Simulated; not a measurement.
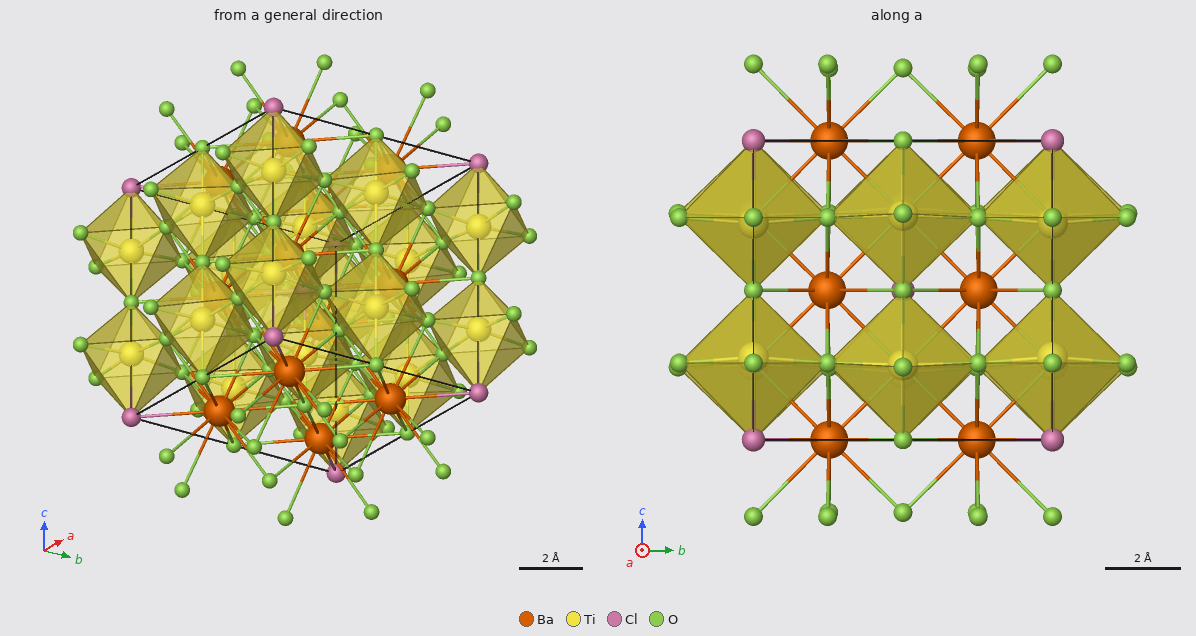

Crystal structure, polyhedral style, seen from a general direction and along the a axis. The edges of the conventional unit cell are marked. A few atoms beyond the faces are included.

The composition is Ba4Ti4ClO11.

Q: What does the coordination shell of Ba look like?

A: Each Ba has eleven O and one Cl in a cuboctahedral arrangement (about 2.8 to 2.9 Å to O, 2.9 Å to Cl).

Q: Give the coordination environment of O.

A: Each O has four Ba and two Ti in a distorted octahedral arrangement (about 2.8 to 2.9 Å to Ba, 1.8 to 2.0 Å to Ti).

Q: Describe the connectivity.

A: The bonds build a three-dimensional framework.

The cell started as a structure as deposited in the Crystallography Open Database, repeated into a supercell with a point defect put in. The atoms were relaxed in a fixed cell with the program, DFT, PBE, plane-wave PAW, scalar-relativistic.

At this level of theory the cell isn't at rest (compressed, at 15 GPa), so its distances can differ from those at equilibrium, the more so the softer the solid.

Run time: the run behind this (20 atoms in its input) took 71 s on one thread of Arm Neoverse V1, with a peak memory of 0.7 GiB. Command: `dft run input.yaml --threads 1 --pin off --max-ram 3072MiB --backend cpu --events-out ev --progress --plain --runs-dir out`. The host was shared with other jobs. The program was a development build.
